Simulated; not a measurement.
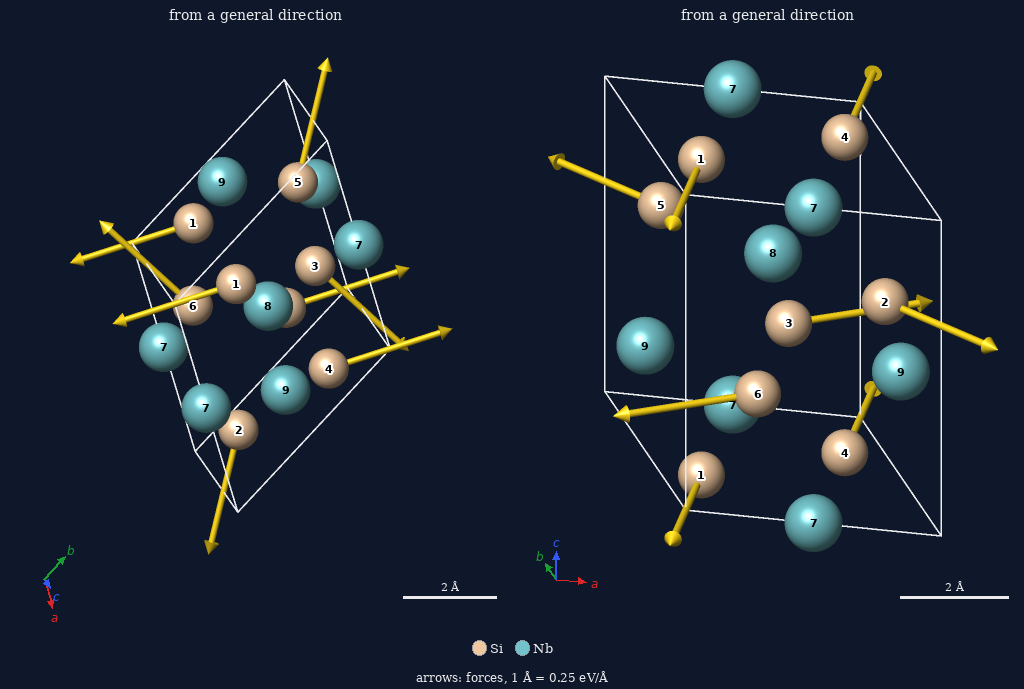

Drawn in the spheres-only manner and seen from two general directions. The wireframe shows the simulation cell. The arrows are the computed forces on the atoms.

System: NbSi$_{2}$. Computational set-up: unnamed code, DFT, PAW plane waves, PBEsol, a kinetic-energy cutoff of 420 eV, an 8×8×5 grid in reciprocal space, Fermi-Dirac smearing of 0.1 eV, no spin polarisation.

> Is this an equilibrium geometry?

No. The atoms still feel forces of up to about 0.61 eV/Å, far above a usual threshold of 0.01 to 0.03 eV/Å.

The picture shows a structure as deposited in the Crystallography Open Database, scaled to 103.8 % of the listed volume; the geometry isn't optimised. It went into a calculation with the program.

Time and hardware: the run behind this (9 atoms in its input) took 2.1 min of wall time on one thread (processor not recorded). The program was a development build.
